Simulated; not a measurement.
```xyz
3
Lattice="3.2855 0.0000 0.0000 -1.6428 2.8453 0.0000 0.0000 0.0000 32.7375" Properties=species:S:1:pos:R:3 pbc="T T T"
Se    0.0000    1.8969   14.6841
W     1.6428    0.9484   16.3687
Se    0.0000    1.8969   18.0534
```

The calculation used DFT PBE+D3(BJ), scalar-relativistic, plane waves, PAW.

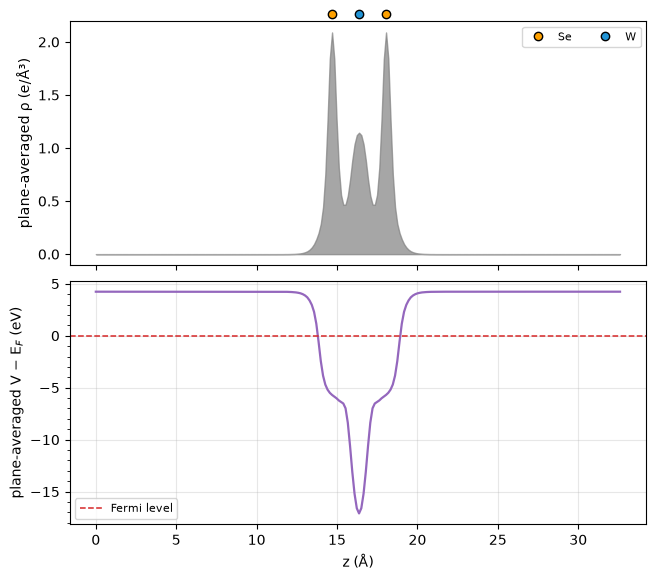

WSe2 (slab). Plane average of the electrostatic potential energy of an electron and of the valence pseudo-density across the slab. Circles mark the heights of the atoms.

Core electrons are frozen (PAW), and the valence fields are smoothed inside the atomic spheres.

### How far above the Fermi level of the calculation is the vacuum level?

4.2 eV. The slab has a gap, so where the Fermi level lies in it, or at its edge, is a convention, and this isn't a work function in the metallic sense.

### What are the slab's thickness and the vacuum gap?

The outermost nuclei are 3.4 Å apart, in 3 atomic planes; the rest of the cell's height, 29.4 Å, is vacuum.

Cost: the PBE+D3(BJ) single point behind this (3 atoms in its input) took 29 s of wall time on 2 threads of Intel Xeon 6975P-C (Granite Rapids), with a peak memory of 0.75 GiB. The host was shared, and the program was a development build.
